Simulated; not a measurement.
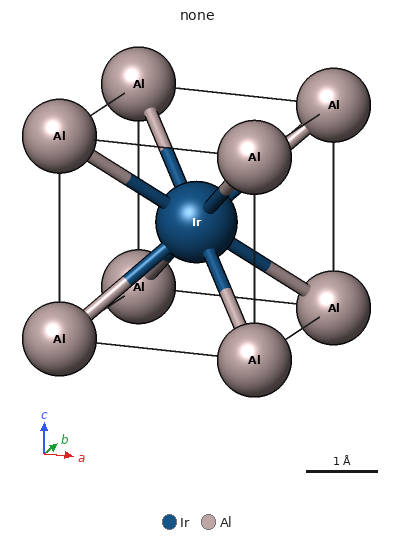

Crystalline AlIr (set up in Pm-3m), relaxed (cell and atoms) with several dispersion corrections. The picture shows the result with none. Style: ball-and-stick. Shown: the cell of the calculation, slightly off an axis.

Computed with an electronic-structure code: PBEsol, built-in PAW. Set-up: plane-wave cutoff 420 eV; k-point mesh 9 × 9 × 9; occupations fermi-dirac; smearing width 0.05 eV; no spin polarisation; cell and atoms relaxed; force threshold 0.01 eV/Å.

```
dispersion correction  volume (Å³/atom)  a (Å)
                 none            13.347  2.989
                   D4            13.119  2.971
           D3(BJ)-ATM                 ?      ?
               D3(BJ)            12.990  2.962
```

Estimate the missing row from the others, and compare with the calculation.

Answer. With D3(BJ)-ATM the volume falls between D3(BJ) (12.990) and D4 (13.119). The calculation gives 13.069 Å³/atom (a = 2.968 Å). In order of volume: D3(BJ) < D3(BJ)-ATM < D4 < none; the spread is 2.7 %.

Time and hardware: 4 timed runs behind this (inputs of 2 atoms) took 2.3 to 3.4 s of wall time each, on 2 threads of Arm Neoverse V2. Among them: PBEsol cell relaxation, 2.3 s; PBEsol+D4 cell relaxation, 3.4 s. Each time covers all that its run computed. The hosts were shared with other jobs. The program was a development build.
